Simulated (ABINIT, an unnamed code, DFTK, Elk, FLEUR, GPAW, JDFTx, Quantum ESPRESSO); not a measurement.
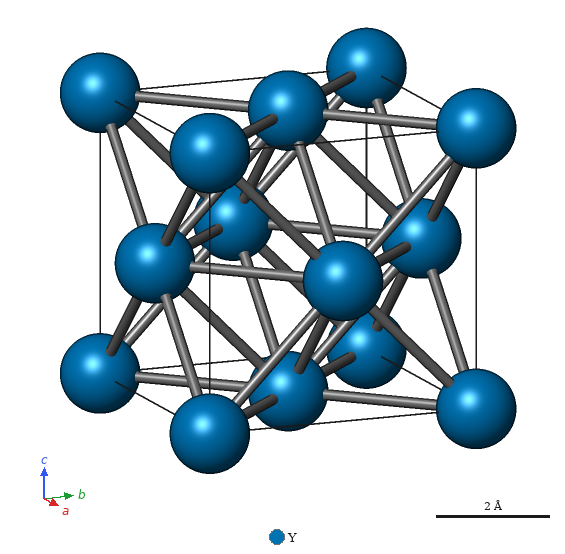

Y, face-centred cubic (Cu type), space group Fm-3m (No. 225), a = 5.104 Å, b = 5.104 Å, c = 5.104 Å, α = 90.00°, β = 90.00°, γ = 90.00° (33.24 Å³/atom). This ball-and-stick model is shown slightly off an axis. The conventional unit cell is drawn as a box. The cell is a structure listed in the Materials Project. This isn't the form of Y at room conditions, which is hcp.

The cell was scaled uniformly, at fixed shape and fractional positions, in eight programs or potential sets. Alike in all runs: functional PBE; k mesh 9 × 9 × 9 on the run's cell of 1 atom; occupations fermi-dirac, width 0.05 eV; no spin polarisation; no spin-orbit coupling.

Energies from FLEUR (all-electron):

| volume (Å³/atom) | E − E(lowest point) (meV/atom) |
| --- | --- |
| 31.246 | 6.42 |
| 31.911 | 1.41 |
| 32.576 | 0.00 |
| 33.240 | 1.85 |
| 33.905 | 6.75 |
| 34.570 | 14.44 |
| 35.235 | 24.70 |

Question: What equilibrium volume and bulk modulus do these points give?

Answer: V0 = 32.52 Å³/atom (a0 = 5.067 Å), B0 = 39.0 GPa and B0′ = 3.0. V0 lies 2.2 % below the volume of the cell as given.

The same fit in all programs:

```tsv
program	V0 (Å³/atom)	a0 (Å)	B0 (GPa)	B0′
FLEUR (all-electron)	32.52	5.067	39.0	3.0
unnamed-code LAPW (all-electron)	32.52	5.067	39.0	3.0
GPAW (PAW data 1.2.1)	32.52	5.067	38.9	3.0
DFTK (PseudoDojo 0.4.1 standard)	32.54	5.068	39.0	3.0
JDFTx (PseudoDojo 0.5 standard)	32.54	5.068	39.1	3.0
Quantum ESPRESSO (SSSP 1.3 efficiency)	?	?	?	?
ABINIT (JTH PAW PBE v2.0)	32.53	5.067	38.7	2.8
Elk (all-electron)	32.52	5.067	39.0	3.0
```

Question: What does Quantum ESPRESSO (SSSP 1.3 efficiency) give?

Answer: V0 = 32.52 Å³/atom, a0 = 5.067 Å, B0 = 39.0 GPa and B0′ = 3.0. The other rows span 32.52 to 32.54 Å³/atom and 38.7 to 39.1 GPa.

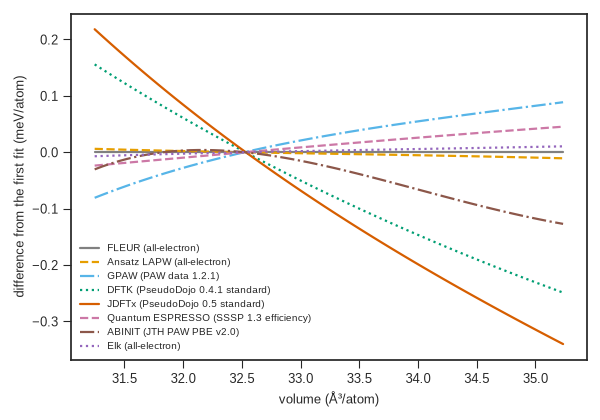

Each fitted curve, counted from its own minimum, less that of FLEUR (all-electron). With one functional throughout, the spread comes from potentials, basis sets and numerical settings; B0′ is uncertain by a few tenths over so narrow a range.

Wall-clock: PBE equation of state in the unnamed code, 15 s on one thread. The hosts were shared, and the unnamed code was a development build. The version of Quantum ESPRESSO was 7.5.
